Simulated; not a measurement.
System: Al₃Cu, space group P4/mmm (No. 123).

Starting cell:
```
CELL_PARAMETERS angstrom
-2.77968 0.00000 0.00000
0.00000 -2.77968 0.00000
0.00000 0.00000 15.20591
ATOMIC_POSITIONS crystal
Al 0.00000 0.00000 0.06985
Al 0.00000 0.00000 0.56985
Al 0.50000 0.50000 0.93019
Al 0.50000 0.50000 0.43019
Al 0.50000 0.50000 0.20951
Al 0.50000 0.50000 0.70951
Cu 0.00000 0.00000 0.81985
Cu 0.00000 0.00000 0.31985
```

Computed with an electronic-structure code: rigid slide of a crystal across a plane by tilting cell vector c, one fault a cell, unrelaxed, by plane-wave density functional theory with PAW datasets, free energies less that of the undisturbed cell; scalar-relativistic. Level: PBEsol, no spin polarisation.

wave cutoff 420 eV; k mesh 17×17×3; occupations Gaussian; smearing width 0.15 eV; k shift (0, 0, 0) (mesh steps); start relaxed; height of the cut 0 (fraction of cell vector c); slip vector (1, 0) (multiples of cell vectors a and b).

The points at slip 0.6, 0.7, 0.8 and 0.9 follow from computed ones by symmetry.

Predict the fault energy and shear traction against slip. The slip takes the values 0.0, 0.1, 0.2, 0.3, 0.4, 0.5, 0.6, 0.7, 0.8, 0.9.

The highest fault energy among the points, a lower bound to the barrier to rigid slip along this vector, is 612 mJ/m² at slip 0.5; no local minimum, hence no metastable fault, shows among the points. The shear traction goes from 0.00 GPa at slip 0.0 to −3.62 GPa at 0.9, not monotonically, with a high of 6.91 GPa at 0.3 and a low of −6.91 GPa at 0.7. The spacing at cut is 2.12 Å.

| slip (fraction of the slip vector) | fault energy (mJ/m²) | shear traction (GPa) |
| --- | --- | --- |
| 0.0 | 0.0 | 0.00 |
| 0.1 | 51.9 | 3.62 |
| 0.2 | 192.0 | 6.26 |
| 0.3 | 381.6 | 6.91 |
| 0.4 | 547.5 | 4.52 |
| 0.5 | 611.8 | −0.08 |
| 0.6 | 547.5 | −4.52 |
| 0.7 | 381.6 | −6.91 |
| 0.8 | 192.0 | −6.26 |
| 0.9 | 51.9 | −3.62 |

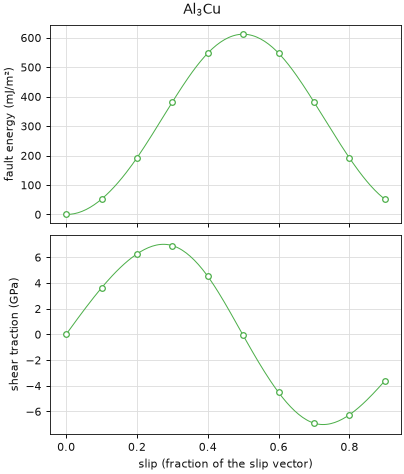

Cost: 6 of the runs behind this (PBEsol single point; inputs of 8 atoms) took 14 to 65 s of wall time each (median 48 s), on 2 threads of Arm Neoverse V2. Launch command: `dft run input.yaml --threads 2 --pin off --max-ram 5120MiB --backend cpu --events-out ev --progress --plain --runs-dir out`. The hosts were shared, and the program was a development build.
